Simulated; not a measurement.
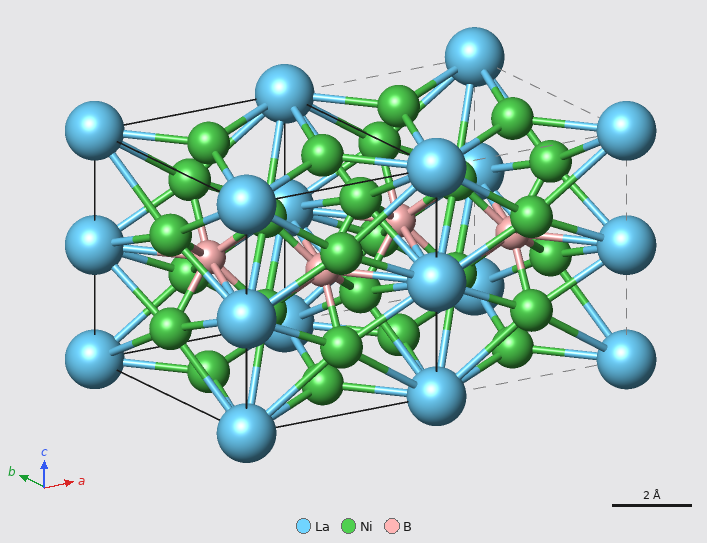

View from a general direction, drawn as a ball-and-stick model. A 2×1×1 array of cells is drawn; the conventional unit cell has the solid edges.

LaNi4B, space group P6/mmm (No. 191), a = 5.11 Å, b = 5.11 Å, c = 7.01 Å, α = 90.00°, β = 90.00°, γ = 120.00°.

Level of theory: DFT LDA, scalar-relativistic, plane waves, PAW. Settings were 420 eV cutoff, k-points on a 6×6×4 grid, Gaussian smearing of 0.05 eV, collinear spins.

### Does it come out as a metal, or with a gap?

A metal: bands cross the Fermi level.

### What is the computed pressure?

The computed pressure is -11.5 GPa (stretched: it would shrink).

Starting structure: a structure as deposited in the Crystallography Open Database. Earlier steps of the study may have refined or changed the cell and positions. It was run through an electronic-structure code as a DFT input.

At this level of theory the cell isn't at rest (stretched, at -12 GPa), so its distances can differ from those at equilibrium, the more so the softer the solid.

Run time: the LDA single point behind this (12 atoms in its input) needed 12 s (wall time) on 4 threads of Intel Xeon 6975P-C (Granite Rapids), with a peak memory of 1 GiB. The host was shared, so the time is rough. The program was a development build.
